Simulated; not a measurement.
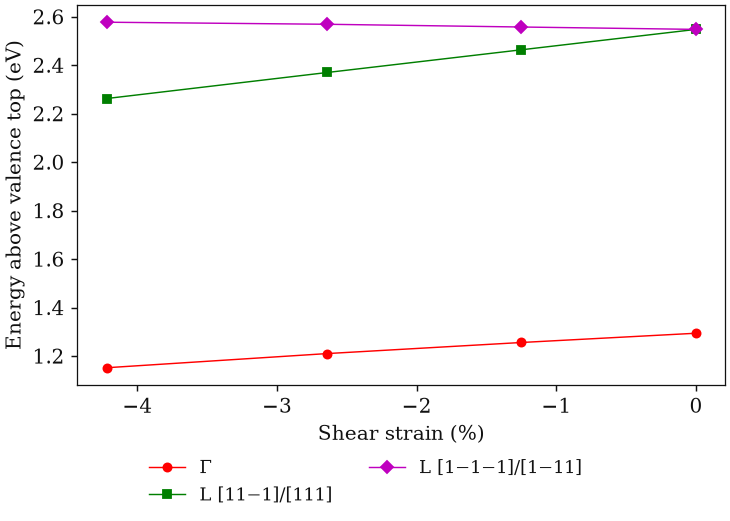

Lowest conduction level at each named k point, counted from the valence-band top at Γ.

System: zincblende ZnSe, space group F-43m (No. 216), 2 atoms in the primitive cell, relaxed with r2SCAN; unstrained, cubic a = 5.665 Å. The cell is sheared in the xy plane (engineering strain), and the atoms are relaxed again with r2SCAN. Points keep the names of the unstrained cell; those that the strain makes unlike carry their directions on the cubic axes x, y, z. Method: PBE, built-in PAW set, no spin polarisation, no spin-orbit coupling, 8×8×8 k mesh, 420 eV cutoff, Fermi-Dirac smearing of 0.02 eV.

How does the strain split the L points of the conduction band?

Answer. Unstrained, the L points are equivalent. At −4.22 % the lowest conduction level is 2.26 eV at L [11−1]/[111] and 2.58 eV at L [1−1−1]/[1−11] above the valence top, a splitting of 0.31 eV, or 75 meV for each 1 % of strain on average.

Which of these conduction levels is lowest, and does that change?

Answer. The lowest is the one at Γ, over the whole range, so among these points the gap stays direct.

The values:
| strain | Γ (eV) | L [11−1]/[111] (eV) | L [1−1−1]/[1−11] (eV) |
| --- | --- | --- | --- |
| −4.22 % | 1.15 | 2.26 | 2.58 |
| −2.64 % | 1.21 | 2.37 | 2.57 |
| −1.25 % | 1.26 | 2.46 | 2.56 |
| 0 % | 1.29 | 2.55 | 2.55 |

The strain splits the threefold valence top at Γ, and levels count from its highest part. Spin-orbit coupling is left out, which matters for Se. LDA, GGA and most meta-GGA functionals understate gaps. The usual form of ZnSe is zincblende.

Timing: 4 timed runs behind this (PBE single point; inputs of 2 atoms) took 0.75 to 3.8 s of wall time each, on 4 threads of various AMD EPYC and Intel Xeon processors. Launch command: `dft run input.yaml --threads 4 --pin off --max-ram 5529MiB --backend cpu --events-out ev --progress --plain --runs-dir out`. The hosts were shared, and the program was a development build.
